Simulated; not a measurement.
**Mg₂Sn: single-point calculation**

The run: single-point calculation of Mg₂Sn (Fm-3m, 3 atoms in the cell). Method and program: DFT BLYP, scalar-relativistic, plane waves, PAW, spin-polarised.

The structure derives from a Materials Project entry. It belongs to a series of runs on one base structure; here: input drawn at random.

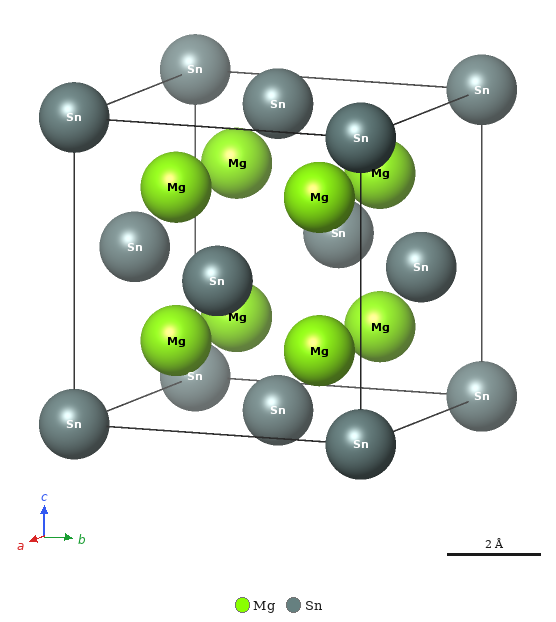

Fig. 1: The structure as given in the input (spheres-only view of the cell 4 times as large as that of the calculation, set on its symmetry axes, seen slightly off an axis).

## Input file
```yaml
crystal:
  lattice:
    - [0.0, 3.3801536934, 3.3801536934]
    - [3.3801536934, 0.0, 3.3801536934]
    - [3.3801536934, 3.3801536934, 0.0]
  atoms:
    - { symbol: Mg, position: [0.25, 0.25, 0.25] }
    - { symbol: Mg, position: [0.75, 0.75, 0.75] }
    - { symbol: Sn, position: [0.0, 0.0, 0.0], spin: -5.0 }
basis:
  ecutwfc: 420
kpoints:
  mp_grid: { grid: [4, 4, 4] }
hamiltonian:
  xc: blyp
scf:
  occupations: { method: gaussian, width: 0.1 }
  lower_state_search: "off"
output:
  forces: true
  stress: true
  eigenvalues: true
  populations: true
magnetization:
  spin_polarized: true
```

Machine: 1 thread of an x86-64 CPU, shared host.

Launched with:
```bash
dft run input.yaml --threads 1 --pin off --max-ram 1331MiB --backend cpu --events-out ev --progress --plain --runs-dir out
```

## The program's output
```
Engine: dft, x86_64-unknown-linux-gnu
Pseudopotentials: kind: paw
Pseudopotential: Mg, paw, valence charge 10, recommended cutoff 420 eV (normal), Mg.paw
Pseudopotential: Sn, paw, valence charge 14, recommended cutoff 420 eV (normal), Sn.paw
Functional definition: BLYP
  parameter beta = 0.0042
  parameter a = 0.04918
  parameter b = 0.132
  parameter c = 0.2533
  parameter d = 0.349
  exchange = b88_x(beta = beta)
  correlation = lyp_c(a = a, b = b, c = c, d = d)
Crystal: 3 atoms, lattice volume = 77.239 Å³
Basis set: ecut = 420 eV, 1459 PW (Γ), exchange–correlation on 64×64×64 points (8 copies of the dense FFT grid, shifted against one another)
Bands: 24, of which v1, the nominal top of the filled ones, is band 17 counted from 1 (16 counted from 0)
Symmetry: 48 space group operations
Space group: Fm-3m (ITA 225), of the structure as read, at distance tolerance 4.3e-5 Å
Magnetic group: BNS 225.116 (UNI 1618), of the structure as read, at distance tolerance 4.3e-5 Å
k-points: 8 of 64
Non-local potential: Mg, projectors of the file, l = 0: 3, l = 1: 2, l = 2: 1
Non-local potential: Sn, projectors of the file, l = 0: 2, l = 1: 2, l = 2: 2, l = 3: 2
PAW form: soft (Blöchl's): semilocal exchange-correlation on the pseudo side does not see the compensation charge
PAW frozen core: Mg, regenerated for the run's functional, and the local potential with it (the file was generated under x = pbe(κ = 0.804, μ = 0.2195149727645171), c = pbe(β = 0.06672455060314922))
PAW frozen core: Sn, regenerated for the run's functional, and the local potential with it (the file was generated under x = pbe(κ = 0.804, μ = 0.2195149727645171), c = pbe(β = 0.06672455060314922))
PAW one-centre angular grid: Mg, 110 points (default); XC on 64 Gauss nodes
PAW one-centre angular grid: Sn, 590 points (default); XC on 64 Gauss nodes
Initial density: superposition of atomic densities (chi_scale 0.1, normalization cell, long waves kept (reshape's long-wave potential 0.00 eV rms))
Starting moments: Σ|m| = 5 μB on 1 of 3 sites
Initial wavefunctions: pseudopotential atomic-orbital guess
Functional: x = b88, c = lyp
iter 1 solved again at ethr=1.69e-3 eV; its pass at ethr=3.10e-3 eV (dr2=5.74e-1 eV) is discarded
SCF iter   1: F=—  HF=-9891.848675 eV  |F-HF|=—  |Δ(HF+E_count)|=         —  Δρ=1.51e-1 (↑1.45e-1 ↓1.51e-1)  dr2=5.73e-1  dr2_m=1.54e1  M=-0.094 μB ∫|m|=0.360 μB  β_m=0.30  ethr=1.69e-3  ⟨swp⟩=1.0  Hψ=2434  notcnv=0
preconditioner: auto → none  [insulator: Δε(μ)=0.385 eV  Ē_g=8.381 eV  σ=0.100 eV  W_gap=0.60  n_scr=14 (ndim 8)  ℏωp=12.0 eV  f_vac=0.004  D(μ)=0.93/eV (n_scr^D=0)  ε∞_Penn≈3.0]
SCF iter   2: F=—  HF=-9893.266642 eV  |F-HF|=—  |Δ(HF+E_count)|=    1.42e0  Δρ=1.06e-1 (↑1.03e-1 ↓1.06e-1)  dr2=2.44e-1  dr2_m=7.68e0  M=-0.090 μB ∫|m|=0.267 μB  β_m=0.30  ethr=1.69e-3  ⟨swp⟩=2.0  Hψ=494  notcnv=0
SCF iter   3: F=—  HF=-9894.025765 eV  |F-HF|=—  |Δ(HF+E_count)|=   7.59e-1  Δρ=7.47e-2 (↑7.47e-2 ↓7.25e-2)  dr2=8.35e-3  dr2_m=3.83e0  M=-0.068 μB ∫|m|=0.193 μB  β_m=0.30  ethr=7.17e-4  ⟨swp⟩=2.0  Hψ=612  notcnv=0  defer=4
SCF iter   4: F=—  HF=-9894.392147 eV  |F-HF|=—  |Δ(HF+E_count)|=   3.66e-1  Δρ=5.24e-2 (↑5.24e-2 ↓5.17e-2)  dr2=2.01e-3  dr2_m=1.92e0  M=-0.044 μB ∫|m|=0.147 μB  β_m=0.30  ethr=2.46e-5  ⟨swp⟩=2.1  Hψ=535  notcnv=0  defer=4
SCF iter   5: F=—  HF=-9894.579276 eV  |F-HF|=—  |Δ(HF+E_count)|=   1.87e-1  Δρ=3.68e-2 (↑3.68e-2 ↓3.68e-2)  dr2=2.65e-5  dr2_m=9.59e-1  M=-0.032 μB ∫|m|=0.114 μB  β_m=0.30  ethr=5.90e-6  ⟨swp⟩=2.1  Hψ=516  notcnv=0  defer=4
SCF iter   6: F=—  HF=-9894.672574 eV  |F-HF|=—  |Δ(HF+E_count)|=   9.33e-2  Δρ=2.61e-2 (↑2.60e-2 ↓2.61e-2)  dr2=7.39e-6  dr2_m=4.80e-1  M=-0.023 μB ∫|m|=0.089 μB  β_m=0.30  ethr=7.80e-8  ⟨swp⟩=3.8  Hψ=789  notcnv=0  defer=4
SCF iter   7: F=—  HF=-9894.719768 eV  |F-HF|=—  |Δ(HF+E_count)|=   4.72e-2  Δρ=1.84e-2 (↑1.84e-2 ↓1.84e-2)  dr2=3.91e-6  dr2_m=2.40e-1  M=-0.017 μB ∫|m|=0.070 μB  β_m=0.30  ethr=2.17e-8  ⟨swp⟩=3.6  Hψ=848  notcnv=0  defer=4
Mixer restart at iter 7: flushing history
spin-set hold released at iteration 7 (site moments contracting): the magnetisation degrees of freedom join the quasi-Newton model from the next iteration; the mixer history was flushed
SCF iter   8: F=—  HF=-9894.743695 eV  |F-HF|=—  |Δ(HF+E_count)|=   2.39e-2  Δρ=1.30e-2 (↑1.30e-2 ↓1.30e-2)  dr2=6.27e-6  dr2_m=1.20e-1  M=-0.013 μB ∫|m|=0.055 μB  β_m=0.65  ethr=1.15e-8  ⟨swp⟩=3.7  Hψ=754  notcnv=0  defer=4
SCF iter   9: F=—  HF=-9894.768640 eV  |F-HF|=—  |Δ(HF+E_count)|=   2.49e-2  Δρ=2.16e-4 (↑2.16e-4 ↓1.73e-4)  dr2=6.27e-6  dr2_m=2.66e-5  M=-0.000 μB ∫|m|=0.009 μB  β_m=0.82  ethr=1.15e-8  ⟨swp⟩=3.9  Hψ=858  notcnv=0  defer=4
SCF iter  10: F=—  HF=-9894.768721 eV  |F-HF|=—  |Δ(HF+E_count)|=   8.02e-5  Δρ=9.41e-5 (↑6.96e-5 ↓9.41e-5)  dr2=4.57e-6  dr2_m=4.42e-6  M=-0.000 μB ∫|m|=0.004 μB  β_m=0.91  ethr=1.15e-8  ⟨swp⟩=3.2  Hψ=720  notcnv=0  defer=4
SCF iter  11: F=—  HF=-9894.768737 eV  |F-HF|=—  |Δ(HF+E_count)|=   1.61e-5  Δρ=4.76e-5 (↑4.76e-5 ↓3.06e-5)  dr2=5.69e-6  dr2_m=5.49e-7  M=-0.000 μB ∫|m|=0.001 μB  β_m=0.79  ethr=1.15e-8  ⟨swp⟩=2.9  Hψ=641  notcnv=0  defer=4
iter 12 did not close the SCF: its close was put off for a magnetic moment that had not settled (scf_convergence_deferred on its scf_iter line)
SCF iter  12: F=-9894.768736 eV  HF=-9894.768736 eV  |F-HF|=1.22e-7  |Δ(HF+E_count)|=   2.91e-7  Δρ=8.03e-6 (↑8.03e-6 ↓7.74e-6)  dr2=1.71e-8  dr2_m=4.01e-8  M=0.000 μB ∫|m|=0.000 μB  β_m=0.88  ethr=2.94e-10  ⟨swp⟩=7.4  Hψ=2019  notcnv=0
iter 13 did not close the SCF: its close was put off for a magnetic moment that had not settled (scf_convergence_deferred on its scf_iter line)
SCF iter  13: F=-9894.768737 eV  HF=-9894.768737 eV  |F-HF|=1.33e-9  |Δ(HF+E_count)|=   1.93e-7  Δρ=2.00e-6 (↑1.35e-6 ↓2.00e-6)  dr2=3.59e-9  dr2_m=6.67e-10  M=0.000 μB ∫|m|=0.000 μB  β_m=0.79  ethr=5.03e-11  ⟨swp⟩=2.2  Hψ=1321  notcnv=0
SCF iter  14: F=-9894.768737 eV  HF=-9894.768737 eV  |F-HF|=8.73e-11  |Δ(HF+E_count)|=   1.63e-9  Δρ=1.42e-7 (↑1.42e-7 ↓1.35e-7)  dr2=1.82e-12  dr2_m=1.25e-11  M=0.000 μB ∫|m|=0.000 μB  ethr=1.06e-11  ⟨swp⟩=1.7  Hψ=1088  notcnv=0
WARN: the starting moments were not kept: the SCF closed with an absolute magnetisation of 6.7e-6 μB, where they sum to 5 μB in size (1 site). That is at most 0.1 of that sum. Measured as dr2_m measures the in/out step, that magnetisation stands 1.9e-12 eV from none, at or under the dr2_threshold of 1.0e-7 eV: it is no larger than a step whose dr2_m would equal this threshold. The system may hold no moment; this SCF shows only that its start led to no more than that. To try another start: raise the starting moments (crystal.atoms[].spin, magnetization.per_species, magnetization.initial_magnetization, or on a non-collinear deck that types none of these the spinor_matrix: blocks that start its atoms; where the total moment is fixed, keep their sum and leave initial_magnetization as it is; typed ones take the place of any that the run laid by itself, positive ones on a crystal's lanthanoids without a Hubbard term where scf.initial_density.shell_occupations: [] is typed) or, if the notice of its spin-set hold's release reads "site moments contracting" or "site moments show no strong build", lengthen the hold (scf.mixing.spin_hold: { on: { confirm: 4 } }). Each may lead to a state that holds a moment. A second SCF, from the converged charge density, with the starting moments and any scf.initial_density.shell_occupations laid on it anew, would have followed, and was not run: the deck does not ask for one (magnetization.retry_lost_moments is false, the default). To let it run, set magnetization.retry_lost_moments: true and run the deck again, where that key's refused combinations let it; where memory then withholds it, that run's warning says so.
SCF 1 converged in 14 iterations: F = -9894.768737 eV  dr2 = 1.82e-12
  greatest PAW one-centre occupation: 1.000 electrons in one spin orbital (limit 2), on the Mg atom at site 1 (counted from 0), in its partial waves of l = 0
```

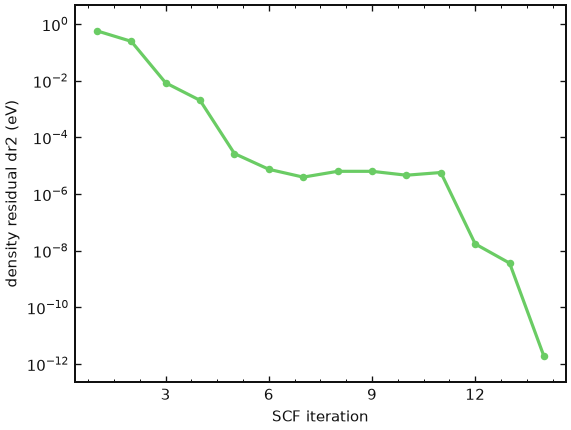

Fig. 2: Convergence of the self-consistent field: density residual dr2 against the SCF iteration. The residual falls almost steadily, with no more than small rises.

```
SCF converged after 14 iterations
Magnetization: 0.0000 μB (17.0000 up, 17.0000 down)
Absolute magnetization: 0.0000 μB (∫|ρ↑−ρ↓|, with the PAW one-centre terms)
Spin contamination: 0.0000 ħ² per cell (⟨S²⟩ above its minimum at these occupations)
Per-site moments (μB) at R_I (Å): [(1.1361459414671189e-6, 1.2075108239618313), (1.1361459415141597e-6, 1.2075108239618313), (-9.781853665831333e-7, 1.2075108239618313)]
Free energy (F): -9894.768737 eV
Harris-Foulkes:  -9894.768737 eV  (|F-HF|=8.73e-11)
Internal energy: -9894.765777 eV  (E = F + TS)
E sigma→0 (E₀):  -9894.767257 eV
Entropy (-TS):   -0.002959 eV (-0.986 meV/atom)
Fermi energy:    7.413686 eV
--- Per-component energies (eV) ---
  E_band       = -816.649440
  E_kinetic    = 341.283283
  E_local      = -4385.221031  (includes V_loc(G=0)·N_el)
  E_nonlocal   = 151.411294
  E_hartree    = 1828.673480
  E_xc         = -436.301272
  E_vxc        = -167.132989  (∫ρ·V_xc dr)
  E_paw        = -4750.447258  (= ΣΔE_a)
  E_vpaw       = -414.337013  (= ΣTr[D̂ρ^β])
  E_aug_tail   = -0.000004  (compensation charges beyond the density's cutoff)
  E_ewald      = -2644.042472
  E_core_change = -0.121797  (= ΣΔE_core)
  E_smearing   = -0.002959  (= −TS)
  E_closure    = 0.000000  (closes the sum)
  Σ components = -9894.768737   (vs F -9894.768737, Δ=0.00e0)
--- Forces (eV/Å), atoms counted from 1 ---
  atom   1  Mg     0.00000000     0.00000000    -0.00000000
  atom   2  Mg     0.00000000     0.00000000    -0.00000000
  atom   3  Sn    -0.00000000     0.00000000     0.00000000
  max |Σ_I F_I| component: 3.24e-17 eV/Å
--- Stress (GPa, compression-positive) ---
        2.252222      -0.000000      -0.000000
       -0.000000       2.252222       0.000000
       -0.000000      -0.000000       2.252222
  P = ⅓ Tr σ = 2.2522 GPa (22.522 kbar)
--- Band table (eV; the first three rows and the last of 16) ---
  k-point 0 ↑: bands = ["-69.3344", "-69.3332", "-36.2837", "-36.2837", "-36.2837", "-36.2769", "-36.2769", "-36.2769", "-13.3608", "-13.3608", "-13.3608", "-13.3224", "-13.3224", "-1.6097", "7.4899", "7.4899", "7.4899", "8.9823", "9.7350", "9.7350", "9.7350", "11.3415", "13.0791", "13.0791"]
  k-point 1 ↑: bands = ["-69.3342", "-69.3334", "-36.2827", "-36.2827", "-36.2827", "-36.2780", "-36.2779", "-36.2779", "-13.3607", "-13.3591", "-13.3591", "-13.3222", "-13.3222", "-1.1330", "4.6115", "6.9884", "6.9884", "8.5649", "10.2332", "10.2332", "11.9498", "12.1757", "12.1757", "12.3088"]
  k-point 2 ↑: bands = ["-69.3338", "-69.3338", "-36.2805", "-36.2803", "-36.2803", "-36.2803", "-36.2803", "-36.2803", "-13.3606", "-13.3576", "-13.3576", "-13.3218", "-13.3218", "-0.3827", "2.7680", "6.6735", "6.6735", "8.1388", "9.8592", "9.8592", "11.6643", "14.4719", "14.4719", "15.0027"]
  k-point 7 ↓: bands = ["-69.3338", "-69.3338", "-36.2849", "-36.2847", "-36.2803", "-36.2803", "-36.2760", "-36.2759", "-13.3594", "-13.3594", "-13.3542", "-13.3232", "-13.3206", "0.1431", "3.7493", "3.7493", "4.9212", "10.3664", "10.4738", "10.4738", "10.9128", "15.2491", "15.2491", "15.7845"]
--- Löwdin populations: 3 sites ---
  site symbol       q [e]    m [muB]
     0     Mg      8.6980     0.0000
     1     Mg      8.6980     0.0000
     2     Sn     16.3297    -0.0000
  spilling = 0.008070 (of n_electrons = 34.000000)
```

## File populations.tsv
```
# site	symbol	l	j	q_up	q_dn
# orbitals = lowdin
# n_electrons = 34.000000
# spilling = 0.008070
0	Mg	0_2S	-	0.997965	0.997965
0	Mg	0_3S	-	0.351060	0.351058
0	Mg	1_2P	-	2.999966	2.999966
1	Mg	0_2S	-	0.997965	0.997965
1	Mg	0_3S	-	0.351060	0.351058
1	Mg	1_2P	-	2.999966	2.999966
2	Sn	0_5S	-	0.854302	0.854302
2	Sn	1_5P	-	2.313603	2.313606
2	Sn	2_4D	-	4.996920	4.996919
```

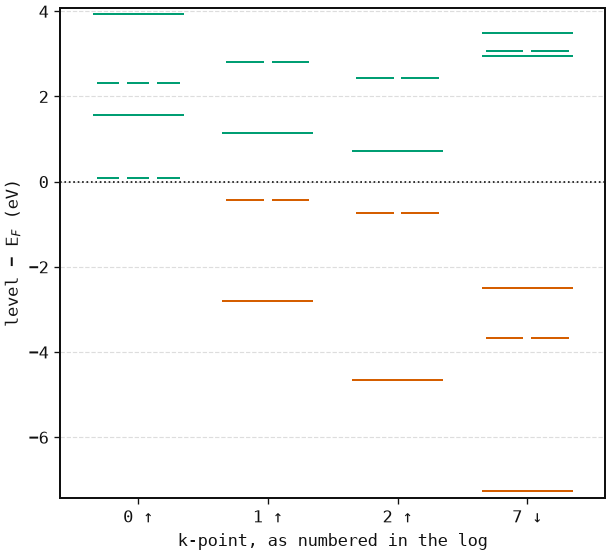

Fig. 3: Kohn–Sham levels near the Fermi level (dotted) at the few k-points that the log prints; levels within 0.02 eV of each other stand side by side. The system is metallic on the full mesh.

## Summary

```csv
quantity,value
outcome,converged
space group (tolerance 0.01 Å),Fm-3m (225)
electrons treated,34
free energy,−9894.7687 eV
Fermi energy,7.414 eV
gap on the k-point mesh,none (metallic)
net moment of the cell,0.00 μB
integrated absolute moment,0.00 μB
pressure,2.25 GPa
largest force (length of the vector),under 0.001 eV/Å
wall time,8.1 s
peak memory,0.34 GiB
```

## Notes

The program warns: some starting moments were not kept.
